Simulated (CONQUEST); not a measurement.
BN: density-of-states run

The run: density-of-states run of BN (slab, 16 atoms in the cell). Method and program: Kohn-Sham DFT of a periodic cell, PBE with D2, PseudoDojo NC PBEsol, no spin polarisation (CONQUEST 1.3).

The structure derives from an entry of the Crystallography Open Database. It belongs to a series of runs on one base structure; here: the (0 0 1) slab of BN, cut from the database cell, not relaxed.

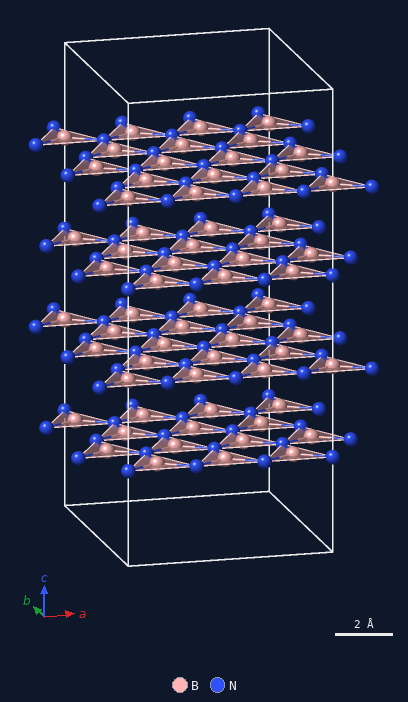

**Figure 1.** The input geometry (polyhedral view of the 3 × 2 repeat of the cell, with the vacuum cut short, seen slightly off an axis; polyhedra are completed across the faces of the cell). An atom can appear more than once, as a periodic image.

## Input
```
IO.Title BN
IO.Coordinates coords.dat
IO.FractionalAtomicCoords T
IO.Iprint 2
IO.Iprint_init 1
General.NumberOfSpecies 2
General.PseudopotentialType hamann
General.FunctionalType 101
General.DifferentFunctional T
General.DFT_D2 T
AtomMove.TypeOfRun static
AtomMove.FullStress T
Grid.GridCutoff 120
DM.SolutionMethod diagon
Diag.MPMesh T
Diag.GammaCentred T
Diag.MPMeshX 9
Diag.MPMeshY 5
Diag.MPMeshZ 1
Diag.kT 0.00183747
minE.SCTolerance 1e-6
SC.MaxIters 100
IO.AtomChargeOutput T
SC.KerkerPreCondition T
SC.KerkerFactor 0.3
SC.LinearMixingFactor 0.3
IO.writeDOS T
IO.write_proj_DOS T
%block ChemicalSpeciesLabel
1 10.810 B
2 14.010 N
%endblock
```

Run on 1 thread of AMD EPYC (Zen 3), 24 GiB of memory available, shared host.

Launch command:
```bash
Conquest, then PostProcessCQ with the Process lines added to Conquest_input
```

## Log
```
Simulation cell dimensions:     4.7432 a0 x     8.2155 a0 x    47.3093 a0

      Atomic coordinates (a0)
         Atom         X         Y         Z  Species
            1    0.0000    0.0000   33.1363        1
            2    2.3716    4.1077   33.1363        1
            3    0.0000    2.7385   33.1363        2
            4    2.3716    6.8462   33.1363        2
            5    0.0000    5.4770   26.8152        1
            6    2.3716    1.3692   26.8152        1
            7    0.0000    0.0000   26.8152        2
            8    2.3716    4.1077   26.8152        2
            9    0.0000    0.0000   20.4941        1
           10    2.3716    4.1077   20.4941        1
           11    0.0000    2.7385   20.4941        2
           12    2.3716    6.8462   20.4941        2
           13    0.0000    5.4770   14.1729        1
           14    2.3716    1.3692   14.1729        1
           15    0.0000    0.0000   14.1729        2
           16    2.3716    4.1077   14.1729        2

         Monkhorst-Pack mesh:   9 x   5 x   1 gamma-centred
        This calculation includes non-local pseudopotentials,
         with a maximum core radius of      6.81425162

    Job title: BN
    Job to be run: static calculation

    Ground state search:
      Support functions represented with PAO basis
      1:1 PAO to SF mapping
      Non-spin-polarised electrons
      Solving for the K matrix using diagonalisation
      Using Fermi-Dirac smearing

    Integration grid size:     24 x   48 x  240

    Integration grid spacing:  0.198 a0 x 0.171 a0 x 0.197 a0

    Number of species:  2
    --------------------------------------------------------
    |   #  mass (au)  Charge (e)  SF Rad (a0)  NSF  Label  |
    --------------------------------------------------------
    |   1     10.810       3.000        7.115    8  B      |
    |   2     14.010       5.000        5.731    8  N      |
    --------------------------------------------------------
          SCF tolerance:                 0.00000100
          SCF iterations:               100

    The functional used will be GGA PBE96

           radial cut-off to be used is taken to be max PAO cut-off radius for this species:    6.814252

           greatest ang. mom. for making density from PAOs:  1

           radial cut-off to be used is taken to be max PAO cut-off radius for this species:    5.483972

           greatest ang. mom. for making density from PAOs:  1
    Minimum blocs/proc is     4320. Maximum blocs/proc is     4320
    set_atom_dens: In set_atomic_density, electrons :      64.000000000000
 matrix_size & matrix_size_padH =          128         128

    Screened ion int: energy:     -70.578132212323 Ha

    new_SC_potl: Starting.  Tolerance:  0.10000E-05

    PulayMixSC: Starting Pulay mixing, A_up =  0.300 A_dn =  0.300
    PulayMixSC: Spin non-polarised calculation.
    PulayMixSC: with Kerker preconditioning, q0 =  0.300
          Harris-Foulkes Energy            :      -107.525317740112385 Ha
          (TS=0 as O(N) or entropic contribution is negligible)
          DFT Total Energy                 :      -106.637644101484142 Ha
          Total number of electrons        :        64.000000000002530
    PulayMixSC: Pulay iteration     1 residual:              0.79382E-02
          Harris-Foulkes Energy            :      -107.344770927486081 Ha
          (TS=0 as O(N) or entropic contribution is negligible)
          DFT Total Energy                 :      -106.889254571721509 Ha
          Total number of electrons        :        64.000017881788025
    PulayMixSC: Pulay iteration     2 residual:              0.55799E-02
          Harris-Foulkes Energy            :      -107.164090052632517 Ha
          (TS=0 as O(N) or entropic contribution is negligible)
          DFT Total Energy                 :      -107.118533730221699 Ha
          Total number of electrons        :        64.000056536257347
    PulayMixSC: Pulay iteration     3 residual:              0.20973E-02
          Harris-Foulkes Energy            :      -107.137782080003674 Ha
          (TS=0 as O(N) or entropic contribution is negligible)
          DFT Total Energy                 :      -107.126333393976196 Ha
          Total number of electrons        :        64.000068782182566
    PulayMixSC: Pulay iteration     4 residual:              0.73109E-03
          Harris-Foulkes Energy            :      -107.133852870511191 Ha
          (TS=0 as O(N) or entropic contribution is negligible)
          DFT Total Energy                 :      -107.129212751635066 Ha
          Total number of electrons        :        64.000070597473353
    PulayMixSC: Pulay iteration     5 residual:              0.55431E-03
          Harris-Foulkes Energy            :      -107.132447377825841 Ha
          (TS=0 as O(N) or entropic contribution is negligible)
          DFT Total Energy                 :      -107.130054018635136 Ha
          Total number of electrons        :        64.000062022332244
    PulayMixSC: Pulay iteration     6 residual:              0.26508E-03
          Harris-Foulkes Energy            :      -107.132177414621438 Ha
          (TS=0 as O(N) or entropic contribution is negligible)
          DFT Total Energy                 :      -107.130150389499562 Ha
          Total number of electrons        :        64.000066025394219
    PulayMixSC: Pulay iteration     7 residual:              0.18054E-03
          Harris-Foulkes Energy            :      -107.132178319902394 Ha
          (TS=0 as O(N) or entropic contribution is negligible)
          DFT Total Energy                 :      -107.130356806706075 Ha
          Total number of electrons        :        64.000067888318753
    PulayMixSC: Pulay iteration     8 residual:              0.11275E-03
          Harris-Foulkes Energy            :      -107.132187584767266 Ha
          (TS=0 as O(N) or entropic contribution is negligible)
          DFT Total Energy                 :      -107.130368885633985 Ha
          Total number of electrons        :        64.000067481612518
    PulayMixSC: Pulay iteration     9 residual:              0.10135E-03
          Harris-Foulkes Energy            :      -107.132215805294905 Ha
          (TS=0 as O(N) or entropic contribution is negligible)
          DFT Total Energy                 :      -107.130394271486850 Ha
          Total number of electrons        :        64.000065619039447
    PulayMixSC: Pulay iteration    10 residual:              0.76977E-04
          Harris-Foulkes Energy            :      -107.132209774887926 Ha
          (TS=0 as O(N) or entropic contribution is negligible)
          DFT Total Energy                 :      -107.130445075223236 Ha
          Total number of electrons        :        64.000066363689328
[... 76 further cycles ...]
    PulayMixSC: Pulay iteration    87 residual:              0.14796E-05
          Harris-Foulkes Energy            :      -107.131233222620921 Ha
          (TS=0 as O(N) or entropic contribution is negligible)
          DFT Total Energy                 :      -107.131240862964290 Ha
          Total number of electrons        :        64.000066193926500
    PulayMixSC: Pulay iteration    88 residual:              0.14551E-05
          Harris-Foulkes Energy            :      -107.131233231120390 Ha
          (TS=0 as O(N) or entropic contribution is negligible)
          DFT Total Energy                 :      -107.131240888991954 Ha
          Total number of electrons        :        64.000066193935496
    PulayMixSC: Pulay iteration    89 residual:              0.14399E-05
          Harris-Foulkes Energy            :      -107.131233395452526 Ha
          (TS=0 as O(N) or entropic contribution is negligible)
          DFT Total Energy                 :      -107.131240954345088 Ha
          Total number of electrons        :        64.000066193073707
    PulayMixSC: Pulay iteration    90 residual:              0.14148E-05
          Harris-Foulkes Energy            :      -107.131234015950852 Ha
          (TS=0 as O(N) or entropic contribution is negligible)
          DFT Total Energy                 :      -107.131241108170244 Ha
          Total number of electrons        :        64.000066194006195
    PulayMixSC: Pulay iteration    91 residual:              0.13506E-05
          Harris-Foulkes Energy            :      -107.131234401976499 Ha
          (TS=0 as O(N) or entropic contribution is negligible)
          DFT Total Energy                 :      -107.131241224589203 Ha
          Total number of electrons        :        64.000066194673124
    PulayMixSC: Pulay iteration    92 residual:              0.13027E-05
          Harris-Foulkes Energy            :      -107.131234818356361 Ha
          (TS=0 as O(N) or entropic contribution is negligible)
          DFT Total Energy                 :      -107.131241521575021 Ha
          Total number of electrons        :        64.000066194338913
    PulayMixSC: Pulay iteration    93 residual:              0.11781E-05
          Harris-Foulkes Energy            :      -107.131235047889277 Ha
          (TS=0 as O(N) or entropic contribution is negligible)
          DFT Total Energy                 :      -107.131241652826617 Ha
          Total number of electrons        :        64.000066194116570
    PulayMixSC: Pulay iteration    94 residual:              0.11159E-05
          Harris-Foulkes Energy            :      -107.131235394854414 Ha
          (TS=0 as O(N) or entropic contribution is negligible)
          DFT Total Energy                 :      -107.131241754047565 Ha
          Total number of electrons        :        64.000066194706122
    PulayMixSC: Pulay iteration    95 residual:              0.10624E-05
          Harris-Foulkes Energy            :      -107.131237128518222 Ha
          (TS=0 as O(N) or entropic contribution is negligible)
          DFT Total Energy                 :      -107.131242021510474 Ha
          Total number of electrons        :        64.000066198992272
    PulayMixSC: Pulay iteration    96 residual:              0.86627E-06
    PulayMixSC: Reached SCF tolerance of  0.86627E-06 after     96 iterations
      | Number of electrons      =        64.000066
      |* band energy as 2Tr[K.H] =       -33.532591508956962 Ha
      |  screened ion-ion energy =       -70.578132212322757 Ha
      |  Ha correction           =        -7.462083939440876 Ha
      |  XC correction           =         4.513160817343916 Ha
      |* Harris-Foulkes energy   =      -107.131237128518222 Ha
      |* DFT total energy        =      -107.131242021510474 Ha
      |  estimated accuracy      =         0.000004892992251 Ha
    get_E_and_F: Change in energy during last step of electronic optimisation: -0.17337E-05

    BIBLIOGRAPHY: Please consider citing the following references in the conquest.bib file

    CONQUEST:         Bowler2002pt, Miyazaki2004, Nakata2020
    Basis:            Bowler2019
    DM:               Bowler:2006xr
    Pseudopotentials: Hamann2013, Bowler2019
    XC functional:    Perdew1996

    Warnings written to file Conquest_warnings; please check
```

## File coords.dat
```
    4.7432094926     0.0000000000     0.0000000000
    0.0000000000     8.2154798325     0.0000000000
    0.0000000000     0.0000000000    47.3092935300
16
  0.0000000000   0.0000000000   0.7004194130 1 T T T
  0.5000000000   0.5000000000   0.7004194130 1 T T T
  0.0000000000   0.3333333330   0.7004194130 2 T T T
  0.5000000000   0.8333333330   0.7004194130 2 T T T
  0.0000000000   0.6666666670   0.5668064710 1 T T T
  0.5000000000   0.1666666670   0.5668064710 1 T T T
  0.0000000000   0.0000000000   0.5668064710 2 T T T
  0.5000000000   0.5000000000   0.5668064710 2 T T T
  0.0000000000   0.0000000000   0.4331935290 1 T T T
  0.5000000000   0.5000000000   0.4331935290 1 T T T
  0.0000000000   0.3333333330   0.4331935290 2 T T T
  0.5000000000   0.8333333330   0.4331935290 2 T T T
  0.0000000000   0.6666666670   0.2995805870 1 T T T
  0.5000000000   0.1666666670   0.2995805870 1 T T T
  0.0000000000   0.0000000000   0.2995805870 2 T T T
  0.5000000000   0.5000000000   0.2995805870 2 T T T
```

## File PostProcessCQ.log
```
CONQUEST charge density conversion and STM image simulation

D. R. Bowler (UCL) and A. Nakata (NIMS)

  Creating projected density of states (pDOS); also generating DOS

  Calculating density of states (DOS)
    Reading k-points from eigenvalues file, not setting from input file
    Fermi level:     -0.15763 Ha   (=    -4.289 eV)
  Reading bands between   -0.100E+13Ha and    0.100E+13Ha
  Bands     1 to   128 were written out by CONQUEST
  DOS lower limit set by user:     -0.75760 Ha
  DOS upper limit set by user:      0.24240 Ha
  Sigma set by user:     0.005000 Ha
  Dividing DOS into   401 bins of width     0.002600 Ha
 iDOS_low is    7.8222222143999796
  DOS between      -0.778 Ha and Ef integrates to       48.287 electrons
  DOS between      -0.778 Ha and       0.262 Ha integrates to       84.186 electrons

  Calculating projected density of states (DOS)
    Resolving in l
    Producing pDOS for all atoms in cell
  Opening block file: hilbert_make_blk.dat
  Original run on        1 processors
  Results of integrating pDOS between      -0.778 and       0.262 Ha (electrons per atom).
       Atom       Total        l=0        l=1        l=2
          1       1.995      0.495      1.500
          2       1.995      0.495      1.500
          3       4.047      0.107      3.941
          4       4.047      0.107      3.941
          5       1.992      0.498      1.494
          6       1.992      0.498      1.494
          7       4.033      0.101      3.932
          8       4.033      0.101      3.932
          9       2.019      0.500      1.519
         10       2.019      0.500      1.519
         11       4.025      0.109      3.917
         12       4.025      0.109      3.917
         13       1.984      0.494      1.490
         14       1.984      0.494      1.490
         15       4.048      0.102      3.946
         16       4.048      0.102      3.946
  Integrated pDOS:      48.287 electrons
```

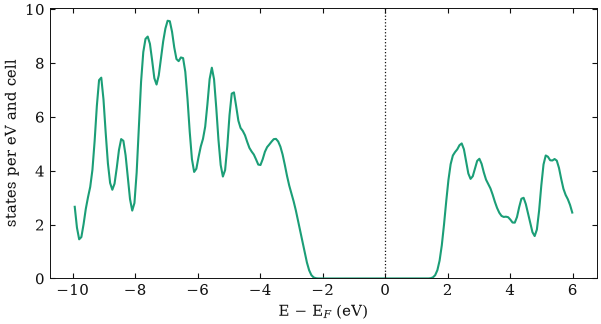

**Figure 2.** Density of states from the levels on the mesh of the run, whose fine structure reflects that mesh, with energies from the Fermi level of the run. At the top of the window the curve may fall because the computed bands end.

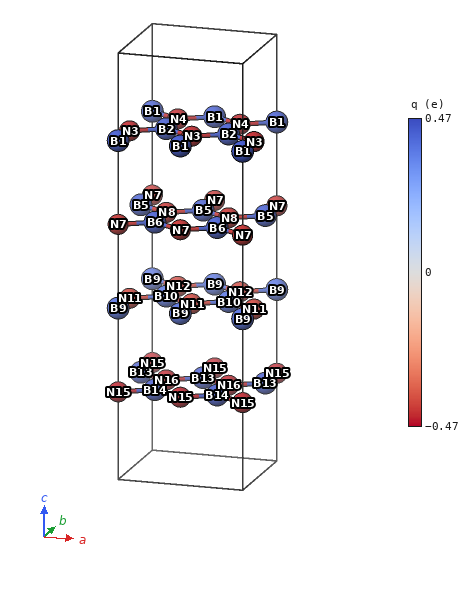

**Figure 3.** Mulliken charges, as the colour of each atom (ball-and-stick view of the 2 × 1 repeat of the cell, with the vacuum cut short, seen slightly off an axis; atoms are numbered from 1 in the order of the input; Mulliken charges depend strongly on the basis). By element: B +0.39 to +0.45 and N −0.44 to −0.40 e.

## Results in brief

- outcome: converged
- electrons treated: 64
- free energy: −2915.1895 eV
- gap on the k-point mesh: 4.41 eV
- wall time: 4.7 min
- peak memory: 0.76 GiB

Further notes kept with the run: read_and_write: Functional in input file differs to pseudopotential but proceeding: 101 -116133. Points of doubt noted for this run: potential of other functional; small atomic basis.
